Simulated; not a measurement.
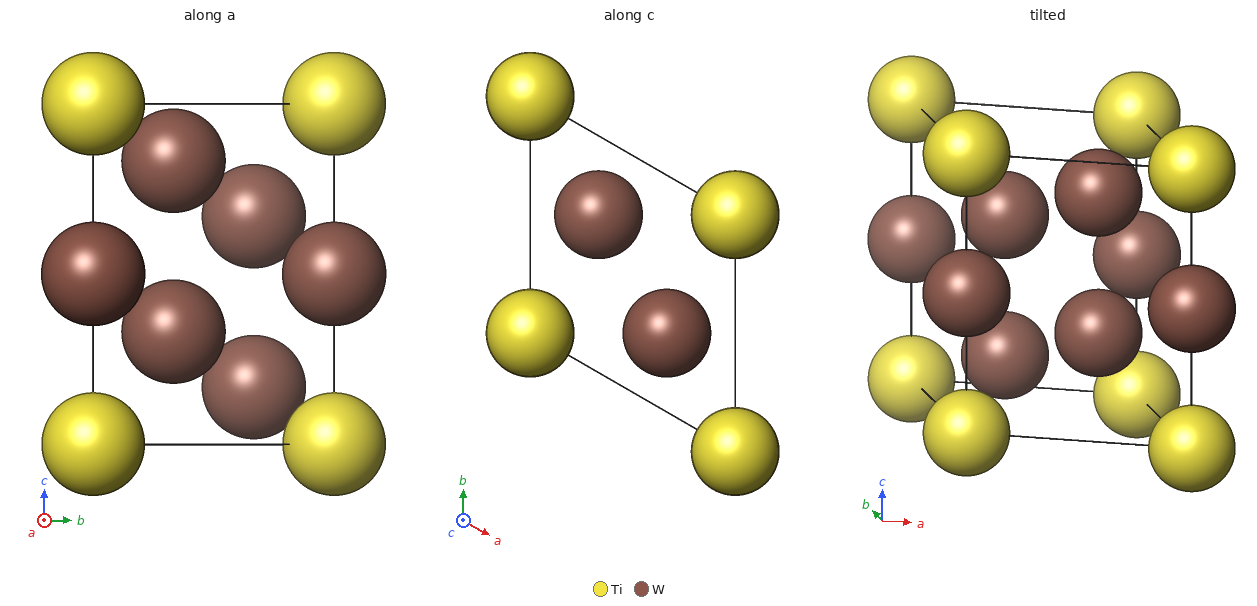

The figure gives a spheres-only picture of the atoms, viewed along the a axis, along the c axis and slightly off an axis. The edges of the conventional unit cell are marked.

**Formula?**

TiW5. The cell holds 1 Ti, 5 W, counting shared atoms by their share.

**What lattice type does the structure have?**

Primitive hexagonal lattice; the crystal system is trigonal.

**What is the Hermann-Mauguin symbol of the space group?**

P-3m1 (No. 164), with Ti on 1a, W on 2d, W on 2d and W on 1b.

The cell started as a structure based on an entry of the Crystallography Open Database. The final geometry of a relaxation with DFT PBEsol, scalar-relativistic, plane waves, PAW is shown.

Timing: the PBEsol cell relaxation behind this (6 atoms in its input) needed 2.2 min of wall time on 2 threads of Arm Neoverse V1, with a peak memory of 0.71 GiB. The host was shared with other jobs. The program was a development build.
